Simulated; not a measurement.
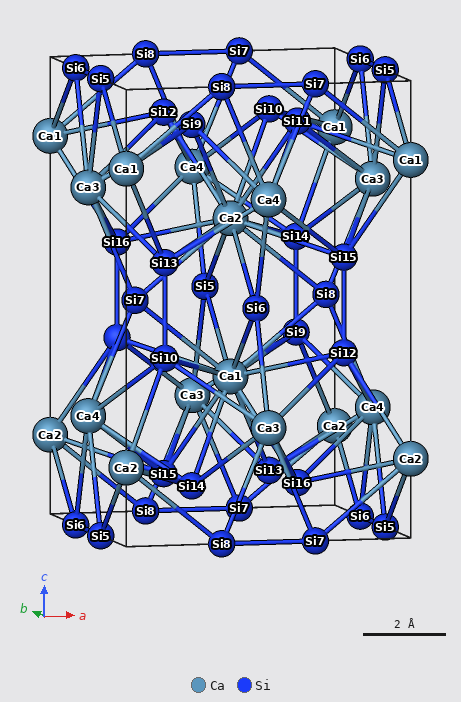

Fig. 1: The input geometry (ball-and-stick view of the cell 2 times as large as that of the calculation, set on its symmetry axes, seen slightly off an axis; atoms are numbered from 1 in the order of the input).

**Single-point calculation of CaSi3**

The run: single-point calculation of CaSi3 (I4/mmm, 16 atoms in the cell). Method and program: DFT PBE, scalar-relativistic, plane waves, PAW, no spin polarisation.

The structure derives from a Materials Project entry. It belongs to a series of runs on one base structure; here: structure listed in a database for this formula (I4/mmm, No. 139). Figures and captions count atoms from 1; the log counts them from 0 in places.

The program's output:
```
Engine: dft, x86_64-unknown-linux-gnu
Pseudopotentials: kind: paw
Pseudopotential: Ca, paw, valence charge 10, recommended cutoff 420 eV (normal), Ca.paw
Pseudopotential: Si, paw, valence charge 4, recommended cutoff 420 eV (normal), Si.paw
Functional definition: PBE
  parameter kappa = 0.804
  parameter beta = 0.06672455060314922
  exchange = pbe_x(kappa = kappa, mu = beta*pi^2/3)
  correlation = pbe_c(beta = beta)
Crystal: 16 atoms, lattice volume = 298.882 Å³
Basis set: ecut = 420 eV, 5835 PW (Γ), exchange–correlation on 108×108×108 points (8 copies of the dense FFT grid, shifted against one another)
Bands: 60, of which v1, the nominal top of the filled ones, is band 44 counted from 1 (43 counted from 0)
Symmetry: 16 space group operations
Space group: I4/mmm (ITA 139), of the structure as read, at distance tolerance 6.7e-5 Å
k-points: 13 of 64
Non-local potential: Ca, projectors of the file, l = 0: 3, l = 1: 2, l = 2: 2
Non-local potential: Si, projectors of the file, l = 0: 2, l = 1: 2, l = 2: 2
PAW form: soft (Blöchl's): semilocal exchange-correlation on the pseudo side does not see the compensation charge
PAW one-centre angular grid: Ca, 110 points (default); XC on 64 Gauss nodes
PAW one-centre angular grid: Si, 110 points (default); XC on 64 Gauss nodes
Initial density: superposition of atomic densities (neutral atoms: chi_scale 0, normalization atom), corrected by the library's trained network
Initial wavefunctions: pseudopotential atomic-orbital guess
Functional: x = pbe(κ = 0.804, μ = 0.2195149727645171), c = pbe(β = 0.06672455060314922)
SCF iter   1: F=—  HF=-14900.067239 eV  |F-HF|=—  |Δ(HF+E_count)|=         —  Δρ=2.22e-3  dr2=4.62e-2  ethr=1.77e-3  ⟨swp⟩=11.5  Hψ=4236  notcnv=0  defer=5
preconditioner: auto → Kerker (q_TF=auto, 2.225 Å⁻¹)  [metal: Δε(μ)=0.026 eV  Ē_g=6.979 eV  σ=0.100 eV  W_gap=0.15  n_scr=60 (ndim 8)  ℏωp=16.1 eV  f_vac=0.000  D(μ)=7.84/eV (n_scr^D=58)]
SCF iter   2: F=—  HF=-14900.064065 eV  |F-HF|=—  |Δ(HF+E_count)|=   3.17e-3  Δρ=1.40e-3  dr2=1.90e-2  ethr=5.25e-5  ⟨swp⟩=1.2  Hψ=904  notcnv=0  defer=5
SCF iter   3: F=—  HF=-14900.060828 eV  |F-HF|=—  |Δ(HF+E_count)|=   3.24e-3  Δρ=2.78e-4  dr2=3.11e-4  ethr=2.16e-5  ⟨swp⟩=2.0  Hψ=970  notcnv=0  defer=5
SCF iter   4: F=—  HF=-14900.060793 eV  |F-HF|=—  |Δ(HF+E_count)|=   3.47e-5  Δρ=1.02e-4  dr2=5.83e-5  ethr=3.54e-7  ⟨swp⟩=2.0  Hψ=1016  notcnv=0  defer=5
SCF iter   5: F=—  HF=-14900.060688 eV  |F-HF|=—  |Δ(HF+E_count)|=   1.05e-4  Δρ=2.80e-5  dr2=4.96e-6  ethr=6.63e-8  ⟨swp⟩=2.7  Hψ=976  notcnv=0  defer=5
SCF iter   6: F=—  HF=-14900.060687 eV  |F-HF|=—  |Δ(HF+E_count)|=   3.33e-7  Δρ=5.44e-6  dr2=1.62e-7  ethr=5.64e-9  ⟨swp⟩=2.5  Hψ=1091  notcnv=0  defer=5
SCF iter   7: F=-14900.060687 eV  HF=-14900.060687 eV  |F-HF|=9.97e-10  |Δ(HF+E_count)|=   1.97e-9  Δρ=1.15e-6  dr2=6.34e-9  ethr=1.14e-10  ⟨swp⟩=13.2  Hψ=3789  notcnv=0
SCF 1 converged in 7 iterations: F = -14900.060687 eV  dr2 = 6.34e-9
  greatest PAW one-centre occupation: 0.995 electrons in one spin orbital (limit 2), on the Ca atom at site 1 (counted from 0), in its partial waves of l = 0
```

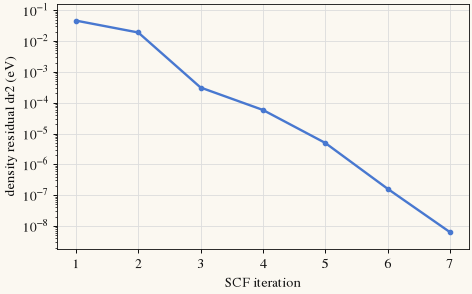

Fig. 2: Convergence of the self-consistent field: density residual dr2 against the SCF iteration. The residual falls at every step.

```
SCF converged after 7 iterations
Free energy (F): -14900.060687 eV
Harris-Foulkes:  -14900.060687 eV  (|F-HF|=9.97e-10)
Internal energy: -14900.020804 eV  (E = F + TS)
E sigma→0 (E₀):  -14900.040746 eV
Entropy (-TS):   -0.039883 eV (-2.493 meV/atom)
Fermi energy:    8.744244 eV
--- Per-component energies (eV) ---
  E_band       = -342.806643
  E_kinetic    = 1603.165743
  E_local      = -3108.044853  (includes V_loc(G=0)·N_el)
  E_nonlocal   = 561.589855
  E_hartree    = 1070.144236
  E_xc         = -1218.396151
  E_vxc        = -1255.484434  (∫ρ·V_xc dr)
  E_paw        = -9582.948646  (= ΣΔE_a)
  E_vpaw       = -284.322025  (= ΣTr[D̂ρ^β])
  E_aug_tail   = 0.000056  (compensation charges beyond the density's cutoff)
  E_ewald      = -4225.531045
  E_smearing   = -0.039883  (= −TS)
  E_closure    = -0.000000  (closes the sum)
  Σ components = -14900.060687   (vs F -14900.060687, Δ=0.00e0)
--- Forces (eV/Å), atoms counted from 1 ---
  atom   1  Ca     0.00000000    -0.00000000    -0.08627755
  atom   2  Ca    -0.00000000     0.00000000     0.08627755
  atom   3  Ca     0.00000000     0.00000000     0.00000000
  atom   4  Ca    -0.00000000     0.00000000    -0.00000000
  atom   5  Si     0.00000000    -0.02195902     0.00000000
  atom   6  Si    -0.00000000     0.02195902    -0.00000000
  atom   7  Si     0.02195902    -0.00000000     0.00000000
  atom   8  Si    -0.02195902    -0.00000000    -0.00000000
  atom   9  Si     0.00616988     0.00616988    -0.27649886
  atom  10  Si    -0.00616988    -0.00616988    -0.27649886
  atom  11  Si    -0.00616988     0.00616988    -0.27649886
  atom  12  Si     0.00616988    -0.00616988    -0.27649886
  atom  13  Si    -0.00616988    -0.00616988     0.27649886
  atom  14  Si     0.00616988     0.00616988     0.27649886
  atom  15  Si     0.00616988    -0.00616988     0.27649886
  atom  16  Si    -0.00616988     0.00616988     0.27649886
  max |Σ_I F_I| component: 2.26e-17 eV/Å
--- Stress (GPa, compression-positive) ---
       -0.725152      -0.000000      -0.000000
       -0.000000      -0.725152       0.000000
       -0.000000      -0.000000       0.850213
  P = ⅓ Tr σ = -0.2000 GPa (-2.000 kbar)
--- Band table (eV; the first three rows and the last of 13) ---
  k-point 0: bands = ["-32.0673", "-32.0644", "-31.7839", "-31.7839", "-13.1471", "-13.1457", "-13.1457", "-13.1400", "-13.1400", "-13.1033", "-12.8721", "-12.8677", "-12.8630", "-12.8630", "-12.8609", "-12.8609", "-3.6113", "-1.3883", "-1.3883", "-0.6079", "0.3109", "0.7717", "0.9122", "2.0002", "2.0002", "2.3190", "2.3190", "3.7221", "4.0940", "4.6591", "4.6685", "5.2512", "6.3445", "6.4356", "6.4356", "6.7849", "6.7849", "7.1880", "7.5285", "7.6086", "7.6086", "7.9529", "8.5238", "9.7706", "9.7706", "9.7809", "9.7809", "9.8904", "9.9708", "10.3103", "10.4989", "10.6391", "10.6391", "10.8423", "10.8423", "11.0589", "11.3004", "11.4075", "11.5490", "11.9135"]
  k-point 1: bands = ["-32.0671", "-32.0644", "-31.7840", "-31.7839", "-13.1487", "-13.1360", "-13.1358", "-13.1356", "-13.1355", "-13.1035", "-12.8738", "-12.8731", "-12.8724", "-12.8675", "-12.8666", "-12.8633", "-3.3051", "-2.0040", "-1.6924", "-0.5750", "0.6072", "0.7098", "1.3521", "1.6474", "2.0921", "2.5699", "3.1269", "4.1982", "4.2004", "4.6662", "4.9549", "5.0681", "5.3664", "5.7242", "5.8314", "6.3573", "6.6938", "7.2444", "7.3547", "7.4847", "7.8828", "8.2330", "8.3573", "8.8425", "9.0823", "9.4151", "9.6571", "9.7550", "10.3921", "10.4812", "10.5334", "10.6580", "11.1744", "11.2115", "11.5315", "11.8801", "11.9493", "11.9858", "12.0800", "12.2131"]
  k-point 2: bands = ["-32.0669", "-32.0644", "-31.7841", "-31.7840", "-13.1498", "-13.1319", "-13.1309", "-13.1249", "-13.1238", "-13.1057", "-12.8820", "-12.8805", "-12.8752", "-12.8748", "-12.8706", "-12.8643", "-2.4969", "-2.4687", "-2.2998", "-1.2243", "0.6233", "1.3989", "2.0139", "2.2625", "2.4637", "2.8800", "3.3014", "3.4203", "3.5897", "4.3147", "4.4528", "5.0476", "5.3072", "5.3715", "6.4844", "6.6712", "6.8677", "6.9042", "7.1851", "7.3684", "7.7497", "7.8690", "7.8823", "8.4520", "8.6415", "9.7232", "10.0842", "10.0930", "10.1922", "10.6021", "10.7655", "10.8575", "11.1247", "11.4499", "11.7321", "11.9119", "12.0000", "12.2456", "12.3234", "12.4345"]
  k-point 12: bands = ["-32.0668", "-32.0648", "-31.7839", "-31.7838", "-13.1526", "-13.1526", "-13.1488", "-13.1335", "-13.1335", "-13.1025", "-12.8747", "-12.8657", "-12.8625", "-12.8625", "-12.8615", "-12.8615", "-3.3508", "-1.4632", "-1.4632", "-0.8406", "-0.1589", "0.5485", "0.7468", "2.2520", "2.2520", "2.7106", "2.7106", "3.5503", "4.4983", "5.0623", "5.1459", "5.4076", "5.4076", "6.0807", "6.3850", "6.3850", "7.0581", "7.2523", "7.2523", "7.7074", "7.7307", "8.1285", "8.4407", "9.0471", "9.3833", "9.3833", "9.4637", "9.7067", "9.7888", "10.4315", "10.5213", "10.5213", "11.3935", "11.6054", "11.6054", "11.7197", "12.0902", "12.1023", "12.1146", "12.1146"]
```

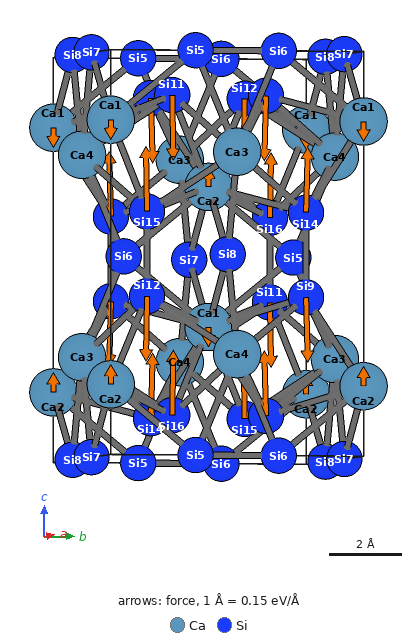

Fig. 3: Forces on the atoms as orange arrows (ball-and-stick view of the cell 2 times as large as that of the calculation, set on its symmetry axes, seen at an oblique angle; atoms are numbered from 1 in the order of the input). The largest act on Si9, Si10, Si11, Si12, Si13, Si14 and 2 more (0.28 eV/Å); Ca1, Ca2 (0.09 eV/Å). The geometry is not a stationary point of this energy.

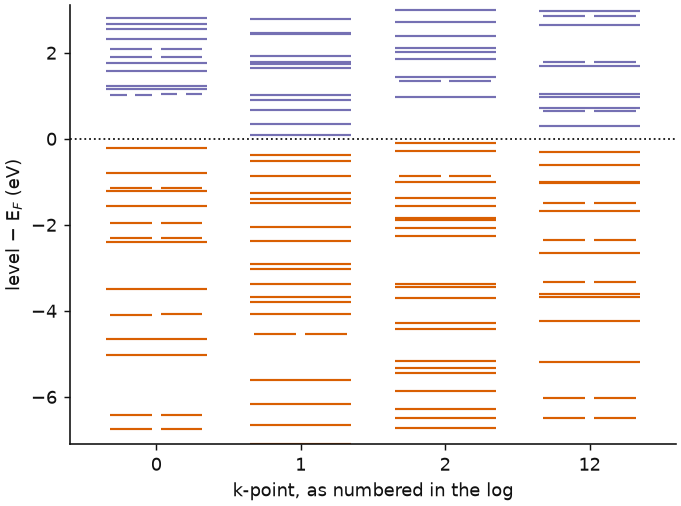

Fig. 4: Kohn–Sham levels near the Fermi level (dotted) at the few k-points that the log prints; levels within 0.02 eV of each other stand side by side. The system is metallic on the full mesh.

The run was set up as follows.

Input file:
```yaml
crystal:
  lattice:
    - [-3.629885, 3.629885, 5.670927]
    - [3.629885, -3.629885, 5.670927]
    - [3.629885, 3.629885, -5.670927]
  atoms:
    - { symbol: Ca, position: [0.8269, 0.8269, 0.0] }
    - { symbol: Ca, position: [0.1731, 0.1731, 0.0] }
    - { symbol: Ca, position: [0.25, 0.75, 0.5] }
    - { symbol: Ca, position: [0.75, 0.25, 0.5] }
    - { symbol: Si, position: [0.335464, 0.0, 0.335464] }
    - { symbol: Si, position: [0.664536, 0.0, 0.664536] }
    - { symbol: Si, position: [0.0, 0.664536, 0.664536] }
    - { symbol: Si, position: [0.0, 0.335464, 0.335464] }
    - { symbol: Si, position: [0.209948, 0.209948, 0.629101] }
    - { symbol: Si, position: [0.580847, 0.580847, 0.370899] }
    - { symbol: Si, position: [0.209948, 0.580847, 0.0] }
    - { symbol: Si, position: [0.580847, 0.209948, 0.0] }
    - { symbol: Si, position: [0.790052, 0.790052, 0.370899] }
    - { symbol: Si, position: [0.419153, 0.419153, 0.629101] }
    - { symbol: Si, position: [0.790052, 0.419153, 0.0] }
    - { symbol: Si, position: [0.419153, 0.790052, 0.0] }
basis:
  ecutwfc: 420
kpoints:
  mp_grid: { grid: [4, 4, 4] }
hamiltonian:
  xc: pbe
scf:
  occupations: { method: gaussian, width: 0.1 }
  lower_state_search: "off"
output:
  forces: true
  stress: true
  eigenvalues: true
```

Command:
```bash
dft run input.yaml --threads 1 --pin off --max-ram 2560MiB --backend cpu --events-out ev --progress --plain --runs-dir out
```

Results in brief:

| quantity | value |
| --- | --- |
| outcome | converged |
| space group (tolerance 0.01 Å) | I4/mmm (139) |
| electrons treated | 88 |
| free energy | −14900.0607 eV |
| Fermi energy | 8.744 eV |
| gap on the k-point mesh | none (metallic) |
| pressure | −0.20 GPa |
| largest force (length of the vector) | 0.277 eV/Å |
| hardware | 1 thread of Intel Xeon (Granite Rapids), 192 GiB of memory available, shared host |
| wall time | 9.2 s |
| peak memory | 0.63 GiB |
